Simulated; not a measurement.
Geometry relaxation of Al2As2H (part 3 of 4)

Al2As2H (slab, 10 atoms in the cell); DFT PBEsol, scalar-relativistic, plane waves, PAW, no spin polarisation; cutoff 420 eV, 7×5×1 k-mesh, Gaussian smearing of 0.05 eV. The structure derives from an entry of the Crystallography Open Database. The input holds or restrains some coordinates. It belongs to a series of runs on one base structure; here: H2 put at a hollow Al-As-Al site.

Geometry of the input (Å; fractional positions):
```
4.0125  0.0000  0.0000
0.0000  5.6746  0.0000
0.0000  0.0000  25.0188
Al 0.5000  0.5000  0.3397
As 0.0000  0.2500  0.3397
Al 0.0000  0.0000  0.4199
As 0.5000  0.7500  0.4199
Al 0.5000  0.5024  0.5037
As 0.0000  0.2549  0.5004
Al 0.0000  -0.0744  0.5609
As 0.5000  0.7192  0.5886
H  0.5000  0.1902  0.5734
H  0.4885  0.3221  0.5734
```

## Trajectory as extended XYZ, continued
```
10
Lattice="4.0125 0.0000 0.0000 0.0000 5.6746 0.0000 0.0000 0.0000 25.0188" Properties=species:S:1:pos:R:3:forces:R:3 step=12 energy=-21381.97761
Al    2.0063    2.8373    8.5000    0.0008  -1.0975   1.3806
As    0.0000    1.4186    8.5000    0.0010   0.3741  -1.1867
Al    0.0000    0.0000   10.5063    0.0030   0.3930   0.0195
As    2.0063    4.2559   10.5063    0.0043   0.3359  -0.2879
Al    2.0135    2.8458   12.5872   -0.0001   0.0120   0.0020
As    0.0070    1.4524   12.5074    0.0001  -0.0096  -0.0061
Al    0.0114   -0.4090   14.0192   -0.0003  -0.0060   0.0014
As    2.0175    4.0940   14.6887   -0.0003  -0.0056   0.0037
H     1.9276    0.9662   16.3475   -0.0045   0.0194   0.0355
H     1.9326    1.7001   16.1280   -0.0039  -0.0158   0.0380
10
Lattice="4.0125 0.0000 0.0000 0.0000 5.6746 0.0000 0.0000 0.0000 25.0188" Properties=species:S:1:pos:R:3:forces:R:3 step=13 energy=-21381.98875
Al    2.0063    2.8373    8.5000    0.0008  -1.0995   1.3818
As    0.0000    1.4186    8.5000    0.0010   0.3751  -1.1870
Al    0.0000    0.0000   10.5063    0.0032   0.3979   0.0277
As    2.0063    4.2559   10.5063    0.0046   0.3285  -0.2706
Al    2.0141    2.8469   12.5921   -0.0006   0.0086   0.0007
As    0.0076    1.4500   12.5105   -0.0001  -0.0109  -0.0013
Al    0.0119   -0.4107   14.0280   -0.0007  -0.0062  -0.0006
As    2.0179    4.0899   14.6998   -0.0005   0.0028  -0.0009
H     1.9031    0.9700   16.5413   -0.0040   0.0339   0.0169
H     1.9113    1.6904   16.2831   -0.0038  -0.0302   0.0332
10
Lattice="4.0125 0.0000 0.0000 0.0000 5.6746 0.0000 0.0000 0.0000 25.0188" Properties=species:S:1:pos:R:3:forces:R:3 step=14 energy=-21381.99599
Al    2.0063    2.8373    8.5000    0.0009  -1.1013   1.3830
As    0.0000    1.4186    8.5000    0.0010   0.3758  -1.1871
Al    0.0000    0.0000   10.5063    0.0032   0.4014   0.0342
As    2.0063    4.2559   10.5063    0.0047   0.3210  -0.2552
Al    2.0141    2.8475   12.5964   -0.0009   0.0016  -0.0025
As    0.0077    1.4471   12.5135   -0.0004  -0.0085   0.0034
Al    0.0117   -0.4134   14.0355   -0.0012  -0.0071  -0.0015
As    2.0177    4.0850   14.7099   -0.0004   0.0129  -0.0047
H     1.8727    0.9749   16.7336   -0.0033   0.0427   0.0010
H     1.8854    1.6799   16.4378   -0.0035  -0.0384   0.0294
10
Lattice="4.0125 0.0000 0.0000 0.0000 5.6746 0.0000 0.0000 0.0000 25.0188" Properties=species:S:1:pos:R:3:forces:R:3 step=15 energy=-21382.00006
Al    2.0063    2.8373    8.5000    0.0008  -1.1029   1.3837
As    0.0000    1.4186    8.5000    0.0008   0.3764  -1.1874
Al    0.0000    0.0000   10.5063    0.0029   0.4044   0.0389
As    2.0063    4.2559   10.5063    0.0042   0.3167  -0.2457
Al    2.0134    2.8484   12.5992   -0.0009  -0.0049  -0.0008
As    0.0069    1.4449   12.5158   -0.0006   0.0001   0.0052
Al    0.0103   -0.4150   14.0408   -0.0012  -0.0065  -0.0023
As    2.0163    4.0830   14.7171   -0.0003   0.0119  -0.0059
H     1.8336    0.9855   16.9231   -0.0021   0.0570  -0.0171
H     1.8525    1.6733   16.5902   -0.0036  -0.0522   0.0314
10
Lattice="4.0125 0.0000 0.0000 0.0000 5.6746 0.0000 0.0000 0.0000 25.0188" Properties=species:S:1:pos:R:3:forces:R:3 step=16 energy=-21382.00195
Al    2.0063    2.8373    8.5000    0.0004  -1.1031   1.3837
As    0.0000    1.4186    8.5000    0.0006   0.3766  -1.1878
Al    0.0000    0.0000   10.5063    0.0018   0.4086   0.0418
As    2.0063    4.2559   10.5063    0.0025   0.3145  -0.2413
Al    2.0105    2.8481   12.6002   -0.0004   0.0048  -0.0006
As    0.0040    1.4451   12.5169   -0.0002  -0.0013  -0.0013
Al    0.0062   -0.4156   14.0405    0.0000   0.0027  -0.0038
As    2.0123    4.0856   14.7179   -0.0001  -0.0050   0.0072
H     1.7720    1.0209   17.1031   -0.0028   0.0105  -0.0008
H     1.8013    1.6906   16.7406   -0.0019  -0.0081   0.0030
10
Lattice="4.0125 0.0000 0.0000 0.0000 5.6746 0.0000 0.0000 0.0000 25.0188" Properties=species:S:1:pos:R:3:forces:R:3 step=17 energy=-21382.00195
Al    2.0063    2.8373    8.5000    0.0004  -1.1032   1.3837
As    0.0000    1.4186    8.5000    0.0006   0.3765  -1.1878
Al    0.0000    0.0000   10.5063    0.0018   0.4086   0.0418
As    2.0063    4.2559   10.5063    0.0025   0.3145  -0.2413
Al    2.0105    2.8481   12.6002   -0.0004   0.0048  -0.0006
As    0.0040    1.4451   12.5169   -0.0002  -0.0013  -0.0014
Al    0.0062   -0.4156   14.0405    0.0000   0.0027  -0.0038
As    2.0123    4.0856   14.7179   -0.0001  -0.0050   0.0072
H     1.7720    1.0209   17.1031   -0.0028   0.0105  -0.0008
H     1.8013    1.6906   16.7406   -0.0019  -0.0081   0.0029
10
Lattice="4.0125 0.0000 0.0000 0.0000 5.6746 0.0000 0.0000 0.0000 25.0188" Properties=species:S:1:pos:R:3:forces:R:3 step=18 energy=-21382.00226
Al    2.0063    2.8373    8.5000    0.0003  -1.1049   1.3835
As    0.0000    1.4186    8.5000    0.0005   0.3777  -1.1882
Al    0.0000    0.0000   10.5063    0.0015   0.4143   0.0486
As    2.0063    4.2559   10.5063    0.0018   0.3145  -0.2348
Al    2.0094    2.8505   12.6028    0.0002  -0.0039   0.0040
As    0.0030    1.4454   12.5181   -0.0001  -0.0051  -0.0016
Al    0.0050   -0.4159   14.0429    0.0002  -0.0039   0.0043
As    2.0111    4.0837   14.7248    0.0002   0.0094  -0.0146
H     1.7212    1.0484   17.1829   -0.0013   0.0361  -0.0202
H     1.7604    1.7011   16.7900   -0.0034  -0.0343   0.0189
10
Lattice="4.0125 0.0000 0.0000 0.0000 5.6746 0.0000 0.0000 0.0000 25.0188" Properties=species:S:1:pos:R:3:forces:R:3 step=19 energy=-21382.00252
Al    2.0063    2.8373    8.5000    0.0003  -1.1044   1.3835
As    0.0000    1.4186    8.5000    0.0005   0.3773  -1.1883
Al    0.0000    0.0000   10.5063    0.0015   0.4089   0.0401
As    2.0063    4.2559   10.5063    0.0018   0.3140  -0.2368
Al    2.0093    2.8498   12.6021    0.0003  -0.0033  -0.0020
As    0.0029    1.4448   12.5166    0.0001   0.0074   0.0047
Al    0.0051   -0.4156   14.0413    0.0004  -0.0016   0.0015
As    2.0112    4.0854   14.7218    0.0000   0.0005   0.0007
H     1.6655    1.0760   17.2246   -0.0006   0.0342  -0.0230
H     1.7171    1.7146   16.8106   -0.0041  -0.0332   0.0196
10
Lattice="4.0125 0.0000 0.0000 0.0000 5.6746 0.0000 0.0000 0.0000 25.0188" Properties=species:S:1:pos:R:3:forces:R:3 step=20 energy=-21382.00299
Al    2.0063    2.8373    8.5000    0.0003  -1.1040   1.3835
As    0.0000    1.4186    8.5000    0.0006   0.3773  -1.1885
Al    0.0000    0.0000   10.5063    0.0018   0.4092   0.0400
As    2.0063    4.2559   10.5063    0.0023   0.3142  -0.2383
Al    2.0100    2.8495   12.6017    0.0003  -0.0012  -0.0048
As    0.0036    1.4451   12.5166    0.0002   0.0068   0.0030
Al    0.0064   -0.4154   14.0406    0.0005   0.0033  -0.0008
As    2.0124    4.0865   14.7200    0.0000  -0.0049   0.0107
H     1.5632    1.1161   17.2475    0.0005   0.0374  -0.0293
H     1.6364    1.7387   16.8126   -0.0063  -0.0383   0.0244
10
Lattice="4.0125 0.0000 0.0000 0.0000 5.6746 0.0000 0.0000 0.0000 25.0188" Properties=species:S:1:pos:R:3:forces:R:3 step=21 energy=-21382.00415
Al    2.0063    2.8373    8.5000    0.0005  -1.1041   1.3833
As    0.0000    1.4186    8.5000    0.0009   0.3774  -1.1882
Al    0.0000    0.0000   10.5063    0.0027   0.4120   0.0432
As    2.0063    4.2559   10.5063    0.0034   0.3159  -0.2385
Al    2.0119    2.8501   12.6019    0.0002   0.0027  -0.0034
As    0.0055    1.4462   12.5170    0.0001   0.0031  -0.0011
Al    0.0095   -0.4138   14.0414    0.0005   0.0053  -0.0009
As    2.0154    4.0884   14.7197   -0.0001  -0.0087   0.0128
H     1.3732    1.1645   17.2403    0.0081   0.0733  -0.0618
H     1.4832    1.7688   16.7849   -0.0162  -0.0769   0.0546
10
Lattice="4.0125 0.0000 0.0000 0.0000 5.6746 0.0000 0.0000 0.0000 25.0188" Properties=species:S:1:pos:R:3:forces:R:3 step=22 energy=-21382.00538
Al    2.0063    2.8373    8.5000    0.0007  -1.1041   1.3832
As    0.0000    1.4186    8.5000    0.0012   0.3774  -1.1880
Al    0.0000    0.0000   10.5063    0.0034   0.4124   0.0429
As    2.0063    4.2559   10.5063    0.0045   0.3170  -0.2392
Al    2.0137    2.8504   12.6017    0.0001   0.0036  -0.0051
As    0.0072    1.4466   12.5168    0.0001   0.0038  -0.0013
Al    0.0123   -0.4125   14.0418    0.0006   0.0088  -0.0009
As    2.0182    4.0898   14.7187   -0.0002  -0.0131   0.0192
H     1.1832    1.1989   17.2139    0.0333   0.1556  -0.1352
H     1.3321    1.7876   16.7432   -0.0435  -0.1614   0.1246
10
Lattice="4.0125 0.0000 0.0000 0.0000 5.6746 0.0000 0.0000 0.0000 25.0188" Properties=species:S:1:pos:R:3:forces:R:3 step=23 energy=-21382.00850
Al    2.0063    2.8373    8.5000    0.0008  -1.1043   1.3833
As    0.0000    1.4186    8.5000    0.0014   0.3779  -1.1878
Al    0.0000    0.0000   10.5063    0.0043   0.4141   0.0469
As    2.0063    4.2559   10.5063    0.0054   0.3177  -0.2376
Al    2.0152    2.8512   12.6026    0.0004   0.0017  -0.0029
As    0.0087    1.4467   12.5174    0.0000   0.0026  -0.0024
Al    0.0148   -0.4107   14.0452    0.0013   0.0068   0.0023
As    2.0206    4.0893   14.7209    0.0001  -0.0082   0.0117
H     1.0138    1.1882   17.1247    0.0365   0.1504  -0.1289
H     1.1874    1.7805   16.6668   -0.0497  -0.1587   0.1149
10
Lattice="4.0125 0.0000 0.0000 0.0000 5.6746 0.0000 0.0000 0.0000 25.0188" Properties=species:S:1:pos:R:3:forces:R:3 step=24 energy=-21382.01267
Al    2.0063    2.8373    8.5000    0.0011  -1.1045   1.3835
As    0.0000    1.4186    8.5000    0.0018   0.3783  -1.1875
Al    0.0000    0.0000   10.5063    0.0053   0.4146   0.0480
As    2.0063    4.2559   10.5063    0.0067   0.3195  -0.2378
Al    2.0174    2.8519   12.6031    0.0007   0.0012  -0.0027
As    0.0108    1.4472   12.5173   -0.0001   0.0032  -0.0018
Al    0.0184   -0.4078   14.0483    0.0021   0.0079   0.0046
As    2.0241    4.0903   14.7214   -0.0006  -0.0095   0.0127
H     0.8492    1.1681   17.0273    0.0395   0.1472  -0.1257
H     1.0437    1.7638   16.5820   -0.0553  -0.1577   0.1062
10
Lattice="4.0125 0.0000 0.0000 0.0000 5.6746 0.0000 0.0000 0.0000 25.0188" Properties=species:S:1:pos:R:3:forces:R:3 step=25 energy=-21382.01831
Al    2.0063    2.8373    8.5000    0.0013  -1.1060   1.3830
As    0.0000    1.4186    8.5000    0.0021   0.3774  -1.1852
Al    0.0000    0.0000   10.5063    0.0064   0.4161   0.0494
As    2.0063    4.2559   10.5063    0.0081   0.3197  -0.2311
Al    2.0197    2.8524   12.6039    0.0010   0.0032  -0.0051
As    0.0130    1.4473   12.5177   -0.0002   0.0021  -0.0013
Al    0.0221   -0.4047   14.0528    0.0027   0.0111   0.0064
As    2.0275    4.0907   14.7226   -0.0011  -0.0106   0.0118
H     0.6943    1.1408   16.9156    0.0399   0.1397  -0.1198
H     0.9053    1.7408   16.4834   -0.0584  -0.1532   0.0943
10
Lattice="4.0125 0.0000 0.0000 0.0000 5.6746 0.0000 0.0000 0.0000 25.0188" Properties=species:S:1:pos:R:3:forces:R:3 step=26 energy=-21382.02569
Al    2.0063    2.8373    8.5000    0.0016  -1.1068   1.3826
As    0.0000    1.4186    8.5000    0.0023   0.3781  -1.1848
Al    0.0000    0.0000   10.5063    0.0076   0.4187   0.0533
As    2.0063    4.2559   10.5063    0.0095   0.3223  -0.2304
Al    2.0220    2.8535   12.6044    0.0013   0.0023  -0.0039
As    0.0153    1.4479   12.5180   -0.0003   0.0011  -0.0041
Al    0.0258   -0.4002   14.0582    0.0032   0.0138   0.0108
As    2.0310    4.0918   14.7236   -0.0017  -0.0119   0.0115
H     0.5491    1.1050   16.7929    0.0349   0.1235  -0.1101
H     0.7705    1.7101   16.3732   -0.0579  -0.1413   0.0758
10
Lattice="4.0125 0.0000 0.0000 0.0000 5.6746 0.0000 0.0000 0.0000 25.0188" Properties=species:S:1:pos:R:3:forces:R:3 step=27 energy=-21382.03489
Al    2.0063    2.8373    8.5000    0.0020  -1.1084   1.3820
As    0.0000    1.4186    8.5000    0.0025   0.3787  -1.1839
Al    0.0000    0.0000   10.5063    0.0087   0.4222   0.0571
As    2.0063    4.2559   10.5063    0.0108   0.3245  -0.2268
Al    2.0243    2.8547   12.6053    0.0015   0.0025  -0.0045
As    0.0174    1.4485   12.5183   -0.0004  -0.0009  -0.0077
Al    0.0292   -0.3944   14.0653    0.0034   0.0185   0.0150
As    2.0342    4.0931   14.7251   -0.0024  -0.0137   0.0108
H     0.4124    1.0626   16.6624    0.0263   0.0968  -0.0931
H     0.6380    1.6739   16.2541   -0.0514  -0.1202   0.0519
10
Lattice="4.0125 0.0000 0.0000 0.0000 5.6746 0.0000 0.0000 0.0000 25.0188" Properties=species:S:1:pos:R:3:forces:R:3 step=28 energy=-21382.04591
Al    2.0063    2.8373    8.5000    0.0023  -1.1109   1.3807
As    0.0000    1.4186    8.5000    0.0026   0.3794  -1.1830
Al    0.0000    0.0000   10.5063    0.0096   0.4267   0.0601
As    2.0063    4.2559   10.5063    0.0120   0.3278  -0.2221
Al    2.0263    2.8563   12.6064    0.0014   0.0033  -0.0055
As    0.0193    1.4493   12.5182   -0.0003  -0.0035  -0.0124
Al    0.0321   -0.3865   14.0742    0.0027   0.0237   0.0188
As    2.0368    4.0953   14.7267   -0.0028  -0.0166   0.0098
H     0.2857    1.0094   16.5256    0.0179   0.0708  -0.0768
H     0.5076    1.6270   16.1241   -0.0442  -0.1006   0.0315
10
Lattice="4.0125 0.0000 0.0000 0.0000 5.6746 0.0000 0.0000 0.0000 25.0188" Properties=species:S:1:pos:R:3:forces:R:3 step=29 energy=-21382.05775
Al    2.0063    2.8373    8.5000    0.0027  -1.1141   1.3788
As    0.0000    1.4186    8.5000    0.0025   0.3807  -1.1828
Al    0.0000    0.0000   10.5063    0.0101   0.4317   0.0619
As    2.0063    4.2559   10.5063    0.0128   0.3323  -0.2178
Al    2.0278    2.8581   12.6073    0.0008   0.0042  -0.0057
As    0.0207    1.4504   12.5175    0.0001  -0.0066  -0.0182
Al    0.0339   -0.3767   14.0846    0.0002   0.0265   0.0206
As    2.0383    4.0979   14.7281   -0.0024  -0.0198   0.0074
H     0.1714    0.9454   16.3929    0.0090   0.0425  -0.0569
H     0.3810    1.5677   15.9908   -0.0357  -0.0775   0.0130
10
Lattice="4.0125 0.0000 0.0000 0.0000 5.6746 0.0000 0.0000 0.0000 25.0188" Properties=species:S:1:pos:R:3:forces:R:3 step=30 energy=-21382.06812
Al    2.0063    2.8373    8.5000    0.0029  -1.1176   1.3764
As    0.0000    1.4186    8.5000    0.0021   0.3813  -1.1820
Al    0.0000    0.0000   10.5063    0.0100   0.4342   0.0585
As    2.0063    4.2559   10.5063    0.0130   0.3364  -0.2151
Al    2.0282    2.8591   12.6071   -0.0013   0.0054  -0.0040
As    0.0210    1.4508   12.5159    0.0011  -0.0079  -0.0224
Al    0.0336   -0.3681   14.0935   -0.0053   0.0223   0.0207
As    2.0377    4.0992   14.7285   -0.0014  -0.0216   0.0015
H     0.0668    0.8779   16.2814    0.0057   0.0240  -0.0409
H     0.2543    1.4992   15.8646   -0.0265  -0.0566   0.0074
10
Lattice="4.0125 0.0000 0.0000 0.0000 5.6746 0.0000 0.0000 0.0000 25.0188" Properties=species:S:1:pos:R:3:forces:R:3 step=31 energy=-21382.07479
Al    2.0063    2.8373    8.5000    0.0023  -1.1204   1.3746
As    0.0000    1.4186    8.5000    0.0012   0.3804  -1.1786
Al    0.0000    0.0000   10.5063    0.0071   0.4243   0.0458
As    2.0063    4.2559   10.5063    0.0091   0.3411  -0.2154
Al    2.0223    2.8586   12.6054   -0.0017   0.0113   0.0045
As    0.0152    1.4487   12.5127    0.0000  -0.0004  -0.0038
Al    0.0209   -0.3547   14.1117   -0.0057  -0.0270  -0.0088
As    2.0254    4.0965   14.7284    0.0059  -0.0127  -0.0134
H     0.0024    0.7643   16.1709   -0.0057  -0.0096   0.0026
H     0.1582    1.3845   15.7369   -0.0122   0.0132  -0.0074
10
Lattice="4.0125 0.0000 0.0000 0.0000 5.6746 0.0000 0.0000 0.0000 25.0188" Properties=species:S:1:pos:R:3:forces:R:3 step=32 energy=-21382.07479
Al    2.0063    2.8373    8.5000    0.0023  -1.1204   1.3746
As    0.0000    1.4186    8.5000    0.0012   0.3803  -1.1785
Al    0.0000    0.0000   10.5063    0.0071   0.4243   0.0457
As    2.0063    4.2559   10.5063    0.0091   0.3410  -0.2152
Al    2.0223    2.8586   12.6054   -0.0017   0.0114   0.0044
As    0.0152    1.4487   12.5127    0.0000  -0.0003  -0.0037
Al    0.0209   -0.3547   14.1117   -0.0058  -0.0269  -0.0089
As    2.0254    4.0965   14.7284    0.0059  -0.0128  -0.0133
H     0.0024    0.7643   16.1709   -0.0058  -0.0094   0.0023
H     0.1582    1.3845   15.7369   -0.0123   0.0129  -0.0074
10
Lattice="4.0125 0.0000 0.0000 0.0000 5.6746 0.0000 0.0000 0.0000 25.0188" Properties=species:S:1:pos:R:3:forces:R:3 step=33 energy=-21382.07482
Al    2.0063    2.8373    8.5000    0.0017  -1.1212   1.3758
As    0.0000    1.4186    8.5000    0.0001   0.3773  -1.1789
Al    0.0000    0.0000   10.5063    0.0032   0.4133   0.0327
As    2.0063    4.2559   10.5063    0.0059   0.3258  -0.2266
Al    2.0170    2.8476   12.5971   -0.0112  -0.0090  -0.0069
As    0.0101    1.4371   12.5149    0.0010  -0.0019  -0.0140
Al    0.0115   -0.3787   14.1028   -0.0148   0.0084  -0.0023
As    2.0169    4.0733   14.7222   -0.0046   0.0229   0.0111
H    -0.1563    0.7692   16.1271    0.0171   0.0341  -0.0133
H    -0.0311    1.4028   15.6988    0.0017  -0.0497   0.0223
10
Lattice="4.0125 0.0000 0.0000 0.0000 5.6746 0.0000 0.0000 0.0000 25.0188" Properties=species:S:1:pos:R:3:forces:R:3 step=34 energy=-21382.07619
Al    2.0063    2.8373    8.5000    0.0004  -1.1205   1.3753
As    0.0000    1.4186    8.5000   -0.0001   0.3779  -1.1794
Al    0.0000    0.0000   10.5063    0.0009   0.4093   0.0260
As    2.0063    4.2559   10.5063    0.0008   0.3310  -0.2303
Al    2.0084    2.8498   12.5975   -0.0021  -0.0054   0.0037
As    0.0019    1.4400   12.5120   -0.0006   0.0014   0.0045
Al    0.0000   -0.3758   14.0992   -0.0038   0.0019   0.0069
As    2.0055    4.0790   14.7214    0.0035   0.0027  -0.0032
H    -0.0769    0.7430   16.1570    0.0071   0.0237  -0.0239
H     0.0411    1.3680   15.7154   -0.0071  -0.0215   0.0198
10
Lattice="4.0125 0.0000 0.0000 0.0000 5.6746 0.0000 0.0000 0.0000 25.0188" Properties=species:S:1:pos:R:3:forces:R:3 step=35 energy=-21382.07619
Al    2.0063    2.8373    8.5000    0.0004  -1.1206   1.3753
As    0.0000    1.4186    8.5000   -0.0001   0.3778  -1.1792
Al    0.0000    0.0000   10.5063    0.0009   0.4094   0.0259
As    2.0063    4.2559   10.5063    0.0008   0.3310  -0.2300
Al    2.0084    2.8498   12.5975   -0.0021  -0.0053   0.0036
As    0.0019    1.4400   12.5120   -0.0006   0.0014   0.0045
Al    0.0000   -0.3758   14.0992   -0.0038   0.0020   0.0068
As    2.0055    4.0790   14.7214    0.0034   0.0028  -0.0031
H    -0.0769    0.7430   16.1570    0.0078   0.0235  -0.0238
H     0.0411    1.3680   15.7154   -0.0067  -0.0219   0.0201
```

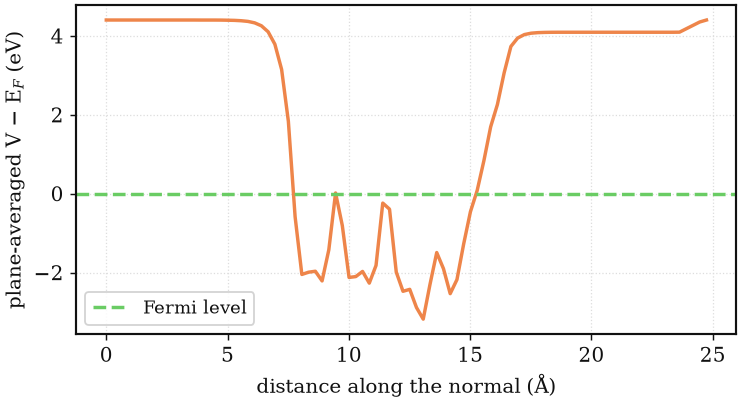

*Plane average of the electrostatic potential energy of an electron across the cell, from the Fermi level.*

The vacuum level lies 4.09 eV above the Fermi level on the upper side and 4.40 eV on the lower.

Run time: the PBEsol relaxation behind this (10 atoms in its input) took 8.5 min on 4 threads of Intel Xeon Platinum 8259CL (Skylake/Cascade Lake), with a peak memory of 1.3 GiB. Command: `dft run input.yaml --threads 4 --pin off --max-ram 10240MiB --backend cpu --events-out ev --progress --plain --runs-dir out`. The host was shared with other jobs. The program was a development build.
